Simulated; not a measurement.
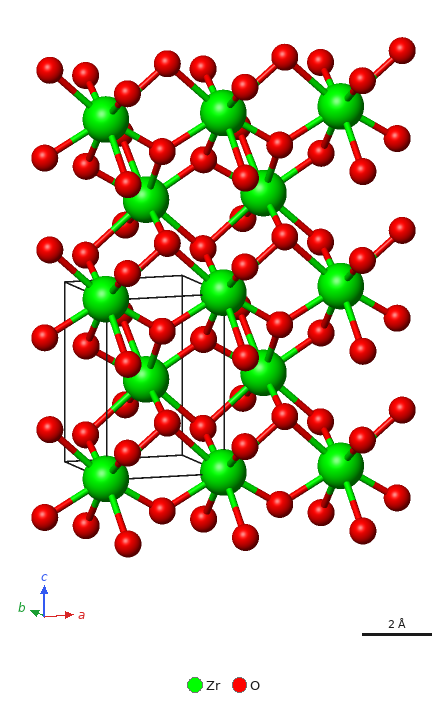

*The input geometry (ball-and-stick view of the cell of the calculation, repeated 2 × 1 × 2, seen slightly off an axis; bonded neighbours outside the cell are drawn too).*

# Single-point calculation, with input and output: ZrO₂

System: ZrO₂ (6 atoms in the cell).
Method: DFT, PBE, plane waves, PAW, no spin polarisation.

The structure derives from an entry of the Crystallography Open Database. Figures and captions count atoms from 1; the log counts them from 0 in places.

**Log**
```
Engine: dft, aarch64-unknown-linux-gnu
Pseudopotentials: kind: paw
Pseudopotential: Zr, paw, valence charge 12, recommended cutoff 420 eV (normal), Zr.paw
Pseudopotential: O, paw, valence charge 6, recommended cutoff 420 eV (normal), O.paw
Functional definition: PBE
  parameter kappa = 0.804
  parameter beta = 0.06672455060314922
  exchange = pbe_x(kappa = kappa, mu = beta*pi^2/3)
  correlation = pbe_c(beta = beta)
Crystal: 6 atoms, lattice volume = 69.264 Å³
Basis set: ecut = 420 eV, 1345 PW (Γ), exchange–correlation on 50×50×72 points (8 copies of the dense FFT grid, shifted against one another)
Bands: 30, of which v1, the nominal top of the filled ones, is band 24 counted from 1 (23 counted from 0)
Symmetry: 1 space group operations
k-points: 76 of 144 (time reversal used)
Non-local potential: Zr, projectors of the file, l = 0: 3, l = 1: 2, l = 2: 2, l = 3: 2
Non-local potential: O, projectors of the file, l = 0: 2, l = 1: 2, l = 2: 1
PAW form: soft (Blöchl's): semilocal exchange-correlation on the pseudo side does not see the compensation charge
PAW one-centre angular grid: Zr, 590 points (default); XC on 64 Gauss nodes
PAW one-centre angular grid: O, 110 points (default); XC on 64 Gauss nodes
Initial density: superposition of atomic densities (neutral atoms: chi_scale 0, normalization atom), corrected by the library's trained network
Initial wavefunctions: pseudopotential atomic-orbital guess
Functional: x = pbe(κ = 0.804, μ = 0.2195149727645171), c = pbe(β = 0.06672455060314922)
SCF iter   1: F=—  HF=-10647.630714 eV  |F-HF|=—  |Δ(HF+E_count)|=         —  Δρ=3.20e-3  dr2=1.91e-3  ethr=1.77e-3  ⟨swp⟩=4.8  Hψ=9415  notcnv=0
preconditioner: auto → Resta (q_TF=auto, 2.567 Å⁻¹)  ε∞=4.2  [insulator: Δε(μ)=3.858 eV  Ē_g=16.612 eV  σ=0.050 eV  W_gap=1.00  n_scr=20 (ndim 8)  ℏωp=29.6 eV  f_vac=0.020  D(μ)=0.00/eV (n_scr^D=0)  ε∞_Penn≈4.2]
SCF iter   2: F=—  HF=-10647.630639 eV  |F-HF|=—  |Δ(HF+E_count)|=   7.56e-5  Δρ=1.64e-3  dr2=4.72e-4  ethr=3.97e-6  ⟨swp⟩=2.1  Hψ=4538  notcnv=0
SCF iter   3: F=—  HF=-10647.630934 eV  |F-HF|=—  |Δ(HF+E_count)|=   2.96e-4  Δρ=6.17e-4  dr2=1.92e-4  ethr=9.84e-7  ⟨swp⟩=2.0  Hψ=3259  notcnv=0
automatic band count: iteration 3 solves 29 bands in place of 30: the levels show a gap, and the empty bands left out lie too high to hold charge; the band table lists the bands solved (type scf.n_extra_bands for more)
SCF iter   4: F=—  HF=-10647.630927 eV  |F-HF|=—  |Δ(HF+E_count)|=   7.21e-6  Δρ=1.03e-4  dr2=4.36e-6  ethr=3.99e-7  ⟨swp⟩=2.0  Hψ=3177  notcnv=0
SCF iter   5: F=—  HF=-10647.630793 eV  |F-HF|=—  |Δ(HF+E_count)|=   1.34e-4  Δρ=3.68e-5  dr2=7.51e-7  ethr=9.08e-9  ⟨swp⟩=2.0  Hψ=3327  notcnv=0
SCF iter   6: F=—  HF=-10647.630793 eV  |F-HF|=—  |Δ(HF+E_count)|=   7.00e-8  Δρ=1.81e-5  dr2=1.69e-7  ethr=1.56e-9  ⟨swp⟩=2.0  Hψ=3341  notcnv=0
SCF iter   7: F=-10647.630793 eV  HF=-10647.630793 eV  |F-HF|=2.08e-8  |Δ(HF+E_count)|=   2.71e-8  Δρ=5.51e-6  dr2=2.12e-8  ethr=2.08e-10  ⟨swp⟩=7.0  Hψ=7955  notcnv=0
SCF 1 converged in 7 iterations: F = -10647.630793 eV  dr2 = 2.12e-8
  greatest PAW one-centre occupation: 0.995 electrons in one spin orbital (limit 2), on the Zr atom at site 0 (counted from 0), in its partial waves of l = 0
SCF converged after 7 iterations
Free energy (F): -10647.630793 eV
Harris-Foulkes:  -10647.630793 eV  (|F-HF|=2.08e-8)
Internal energy: -10647.630793 eV  (E = F + TS)
E sigma→0 (E₀):  -10647.630793 eV
Fermi energy:    12.888720 eV
--- Per-component energies (eV) ---
  E_band       = -162.521286
  E_kinetic    = 1372.649793
  E_local      = -2396.916428  (includes V_loc(G=0)·N_el)
  E_nonlocal   = 343.081756
  E_hartree    = 791.458774
  E_xc         = -622.979485
  E_vxc        = -764.351121  (∫ρ·V_xc dr)
  E_paw        = -6537.679362  (= ΣΔE_a)
  E_vpaw       = -299.916349  (= ΣTr[D̂ρ^β])
  E_aug_tail   = 0.009950  (compensation charges beyond the density's cutoff)
  E_ewald      = -3597.255790
  E_smearing   = -0.000000  (= −TS)
  E_closure    = -0.000000  (closes the sum)
  Σ components = -10647.630793   (vs F -10647.630793, Δ=0.00e0)
--- Forces (eV/Å), atoms counted from 1 ---
  atom   1  Zr    -0.55428972    -0.45796615    -0.81861838
  atom   2  Zr    -0.15950552    -0.68683759     1.24609779
  atom   3  O      0.02558324    -0.42534216    -0.16456001
  atom   4  O     -0.65610757    -0.19864360    -0.15340416
  atom   5  O     -0.12671708     1.68766704     0.04480748
  atom   6  O      1.47101582     0.08110731    -0.15433495
  max |Σ_I F_I| component: 2.08e-5 eV/Å
--- Stress (GPa, compression-positive) ---
       -1.169968      -0.333335      -0.910045
       -0.333336       2.931005      -0.156861
       -0.910045      -0.156861       0.050108
  P = ⅓ Tr σ = 0.6037 GPa (6.037 kbar)
--- Band table (eV; the first three rows and the last of 76) ---
  k-point 0: bands = ["-36.7527", "-36.6955", "-15.2580", "-14.7985", "-14.7442", "-14.6577", "-14.6403", "-14.6058", "-6.7010", "-5.5443", "-4.9511", "-4.5719", "6.0058", "6.2388", "6.3960", "6.4234", "8.3621", "8.4977", "9.2775", "9.4977", "9.9567", "10.4618", "10.5680", "10.8910", "14.8110", "15.2885", "15.8797", "16.0305", "17.1876"]
  k-point 1: bands = ["-36.7478", "-36.7005", "-15.1837", "-14.8042", "-14.7467", "-14.7083", "-14.6555", "-14.6249", "-6.4751", "-5.4535", "-5.2197", "-4.6781", "6.4278", "6.5481", "6.5633", "6.7975", "7.8216", "7.9203", "9.1994", "9.6907", "9.7958", "9.9494", "10.4889", "10.9277", "14.9459", "15.5011", "15.7065", "16.0274", "17.7702"]
  k-point 2: bands = ["-36.7414", "-36.7068", "-15.0306", "-14.9443", "-14.7469", "-14.6796", "-14.6766", "-14.6639", "-6.0582", "-5.6767", "-5.3187", "-4.8295", "6.7707", "6.9633", "7.1788", "7.4125", "7.4953", "7.7128", "8.1876", "8.2912", "10.0529", "10.2451", "10.5026", "10.9665", "15.2197", "15.3945", "15.8408", "15.9568", "18.6669"]
  k-point 75: bands = ["-36.7103", "-36.6769", "-15.1892", "-15.1233", "-15.0686", "-15.0274", "-14.7909", "-14.7626", "-5.1897", "-5.1754", "-4.8331", "-4.8158", "6.4847", "6.5218", "7.0646", "7.1077", "8.6943", "8.8456", "8.9580", "9.1234", "9.3867", "9.4658", "10.7088", "10.7418", "15.7386", "15.7837", "16.3002", "16.3499", "16.8105"]
```

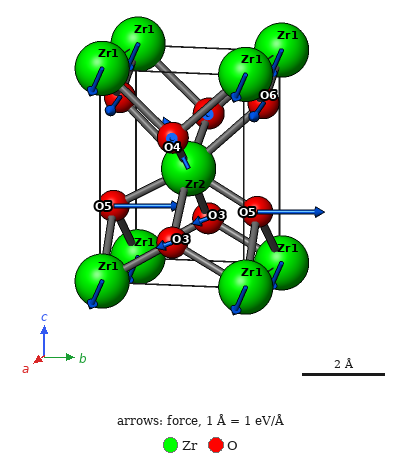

*Forces on the atoms as blue arrows (ball-and-stick view of the cell of the calculation, seen slightly off an axis; atoms are numbered from 1 in the order of the input).*

The largest act on O5 (1.69 eV/Å); O6 (1.48 eV/Å); Zr2 (1.43 eV/Å); Zr1 (1.09 eV/Å), among others. The geometry is not a stationary point of this energy.

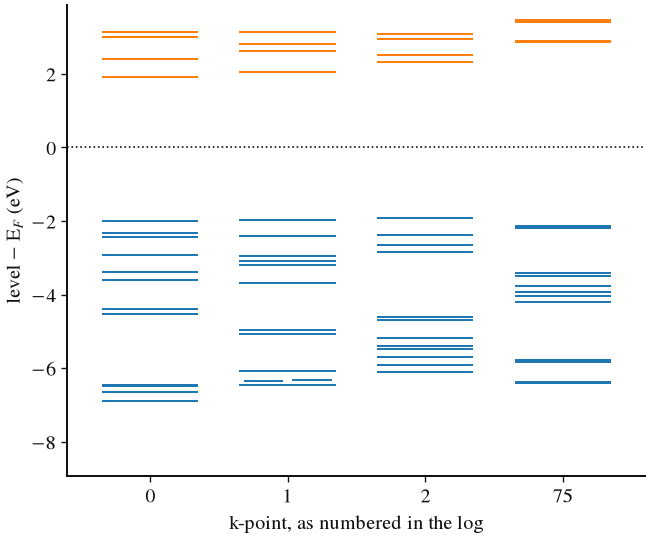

*Kohn–Sham levels near the Fermi level (dotted) at the few k-points that the log prints; levels within 0.02 eV of each other stand side by side.*

Among these points the highest filled and lowest empty levels are 3.84 eV apart, which is the gap on the mesh.

The run was set up as follows.

**Input file**
```yaml
crystal:
  lattice:
    - [3.6210708632, 0.0, 0.0]
    - [0.0, 3.6210708632, 0.0]
    - [0.0, 0.0, 5.282458539]
  atoms:
    - { symbol: Zr, position: [-0.0012503756, 0.0145795651, 0.0048428222] }
    - { symbol: Zr, position: [0.5117119286, 0.4950544435, 0.4910167456] }
    - { symbol: O, position: [0.0003403386, 0.5028505911, 0.1999840957] }
    - { symbol: O, position: [0.0067970099, 0.5084579272, 0.6935300406] }
    - { symbol: O, position: [0.5062973335, -0.0283733559, 0.3009741355] }
    - { symbol: O, position: [0.4761037649, 0.007430829, 0.8096521604] }
  symmetry: { detect: false }
basis:
  ecutwfc: 420
kpoints:
  mp_grid: { grid: [6, 6, 4] }
hamiltonian:
  xc: pbe
scf:
  occupations: { method: gaussian, width: 0.05 }
output:
  forces: true
  eigenvalues: true
  stress: true
```

Command:
```bash
dft run input.yaml --threads 1 --pin off --max-ram 2560MiB --backend cpu --events-out ev --progress --plain --runs-dir out
```

**Key numbers**

```json
{"quantity": "outcome", "value": "converged"}
{"quantity": "space group (tolerance 0.01 Å)", "value": "P1 (1)"}
{"quantity": "electrons treated", "value": "48"}
{"quantity": "free energy", "value": "−10647.6308 eV"}
{"quantity": "Fermi energy", "value": "12.889 eV"}
{"quantity": "gap on the k-point mesh", "value": "3.84 eV"}
{"quantity": "pressure", "value": "0.60 GPa"}
{"quantity": "largest force (length of the vector)", "value": "1.693 eV/Å"}
{"quantity": "hardware", "value": "1 thread of Arm Neoverse V2, 112 GiB of memory available, shared host"}
{"quantity": "wall time", "value": "13 s"}
{"quantity": "peak memory", "value": "0.36 GiB"}
```

**Remarks**

Settings chosen away from the usual ones: crystal.symmetry set to {"detect": false}.
